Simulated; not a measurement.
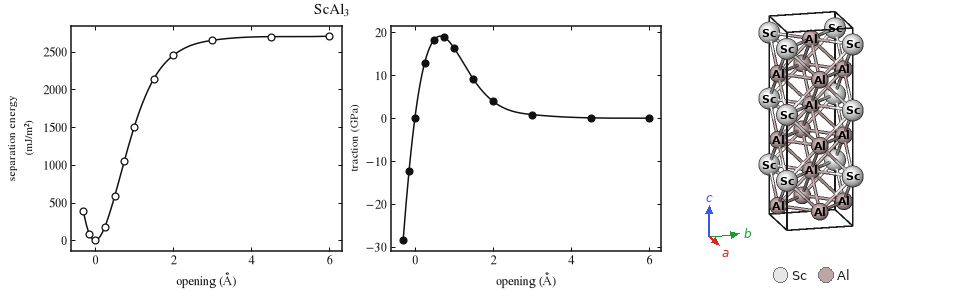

The picture above shows the separation energy and traction against opening for ScAl₃, space group Pm-3m (No. 221). The cell is drawn beside the plot.

Structure:
```xyz
12
Lattice="0.0000 -4.1053 0.0000 0.0000 0.0000 -4.1053 12.3160 0.0000 0.0000" Properties=species:S:1:pos:R:3 pbc="T T T"
Sc   11.2895   -4.1053   -4.1053
Sc    3.0788   -4.1053   -4.1053
Sc    7.1841   -4.1053   -4.1053
Al    1.0261    0.0000   -2.0527
Al    5.1315    0.0000   -2.0527
Al    9.2368    0.0000   -2.0527
Al   11.2895   -2.0527   -2.0527
Al    3.0788   -2.0527   -2.0527
Al    7.1841   -2.0527   -2.0527
Al    1.0261   -2.0527    0.0000
Al    5.1315   -2.0527    0.0000
Al    9.2368   -2.0527    0.0000
```

Method: rigid opening of a crystal across a plane by lengthening cell vector c along the normal, one cut a cell, unrelaxed, by plane-wave density functional theory with PAW datasets, free energies less that of the undisturbed cell; scalar-relativistic. Level: PBE, no spin polarisation.

wave cutoff 420 eV; k mesh 11×11×4; occupations Gaussian; smearing width 0.15 eV; k shift (0, 0, 0) (mesh steps); start relaxed; height of the cut 0 (fraction of cell vector c).

Q: What work of separation does the curve reach?

A: The energy levels off at about 2710 mJ/m², the work of separating the two rigid halves, or 1350 mJ/m² for each new face on average.

Q: Is the given structure stable along this path?

A: Yes: the energy rises on both sides of the starting structure, which is therefore a minimum along this path.

The computed values:

```tsv
opening (Å)	separation energy (mJ/m²)	traction (GPa)
-0.30	389.5	-28.45
-0.15	88.2	-12.36
0.00	0.0	-0.02
0.25	179.3	12.90
0.50	582.6	18.35
0.75	1056.3	18.89
1.00	1501.8	16.43
1.50	2138.7	9.09
2.00	2451.1	3.97
3.00	2651.3	0.86
4.50	2700.5	0.09
6.00	2706.7	0.02
```

Timing: 12 of the runs behind this (PBE single point; inputs of 12 atoms) needed 20 to 40 s of wall time each (median 26 s), on 2 threads of Arm Neoverse V1. Launch command: `dft run input.yaml --threads 2 --pin off --max-ram 5120MiB --backend cpu --events-out ev --progress --plain --runs-dir out`. The hosts were shared, and the program was a development build.
